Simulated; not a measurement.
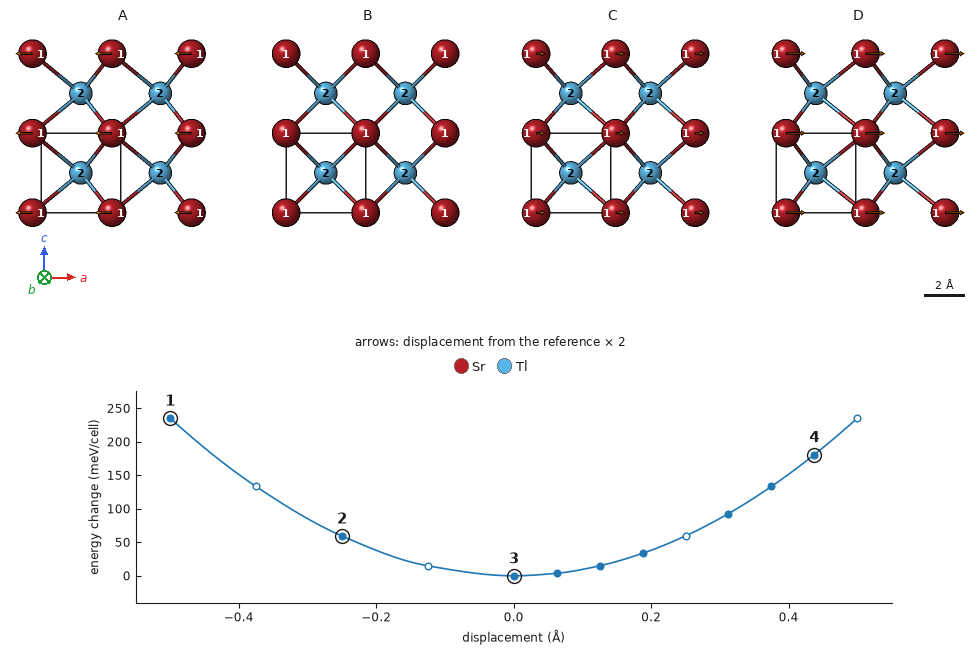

Crystalline SrTl (Pm-3m): the whole Sr sublattice is shifted rigidly, towards the nearest copy of atom 1 (Sr) at 4.032 Å, all else fixed. The frames are shuffled; the numbered points of the plot belong to them. Hollow markers are points alike by symmetry, not computed again. A ball-and-stick model of the cell of the calculation, repeated 2 × 2 × 2 with one cell outlined, seen along the b axis. Orange arrows: displacements from the reference.

Computed with an electronic-structure code, DFT PBEsol, scalar-relativistic, plane waves, PAW. (plane-wave cutoff 420 eV; k-point mesh 12 × 12 × 12; occupations gaussian; smearing width 0.15 eV; no spin polarisation). Energies (free energies at the smearing named) are counted from the cell as listed in its source, which wasn't relaxed.

**Match the frames to the points.**

Point 1 is frame D (the displacement −0.50 Å, 235.5 meV/cell); 2 is frame C (the displacement −0.25 Å, 59.6 meV/cell); 3 is frame B (the displacement 0.00 Å, 0.0 meV/cell); 4 is frame A (the displacement 0.4375 Å, 181.0 meV/cell). Of the computed points the lowest is at the displacement 0.00 Å, 0.0 meV/cell. At the ends of the scan the energy is 235.5 meV/cell (−0.50 Å) and 235.5 meV/cell (0.50 Å). A fit over the points gives a curvature at zero of about 1.9 eV/Å² per cell. The well is symmetric. At the highest point the shortest interatomic distance is 3.23 Å, against 3.49 Å in the reference. The distortion takes the space group from Pm-3m to P4mm.

Time and hardware: 9 of the runs behind this (PBEsol single point; inputs of 2 atoms) needed 7.2 to 28 s of wall time each (median 20 s), on one thread of Arm Neoverse V1. Launch command: `dft run input.yaml --threads 1 --pin off --max-ram 2560MiB --backend cpu --events-out ev --progress --plain --runs-dir out`. The hosts were shared with other jobs. The program was a development build.
